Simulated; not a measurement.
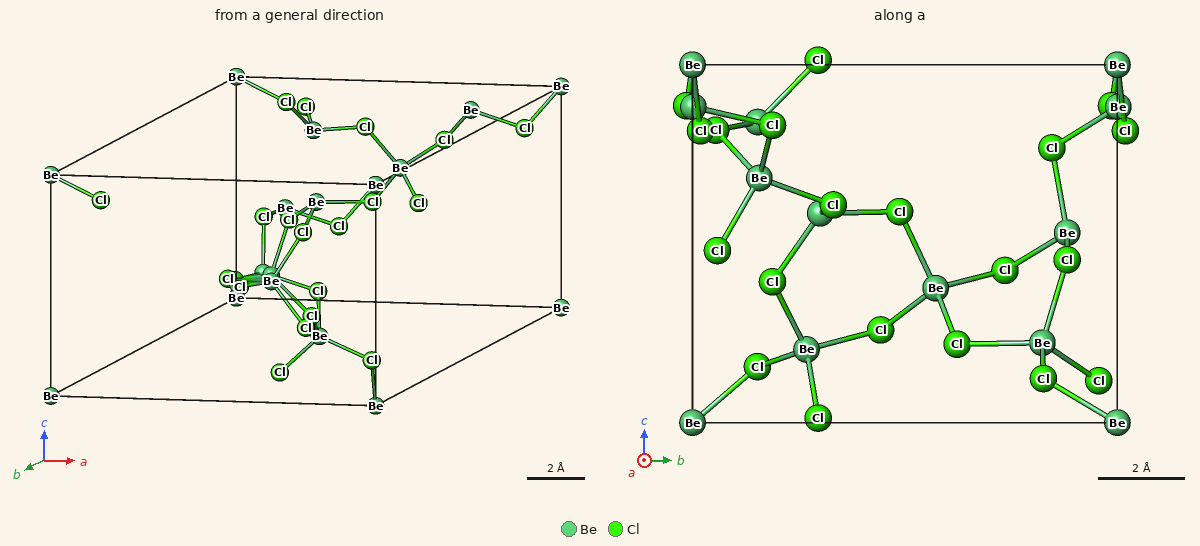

Shown here is a ball-and-stick view of the crystal, taken from a general direction and along the a axis. The wireframe shows the simulation cell.

Cell parameters: a = 11.516 Å, b = 11.516 Å, c = 8.401 Å, α = 90.00°, β = 90.00°, γ = 120.00°.

A stick is drawn for Be–Cl up to 2.56 Å (cut-off distances).

The composition is Be9Cl17.

### What does the coordination shell of Cl look like?

Two Be in a bent arrangement at about 2.0 to 2.1 Å.

### Does the bonding give isolated units, chains, sheets or a framework?

The bonds build a three-dimensional framework.

Source of the structure: a structure as deposited in the Crystallography Open Database, repeated into a supercell with a point defect put in. The atoms were relaxed in a fixed cell with DFT, PBE, plane-wave PAW, scalar-relativistic.

Time and hardware: the run behind this (26 atoms in its input) needed 5.1 min of wall time on 4 threads of Arm Neoverse V2, with a peak memory of 2.9 GiB. The host was shared with other jobs. The program was a development build.
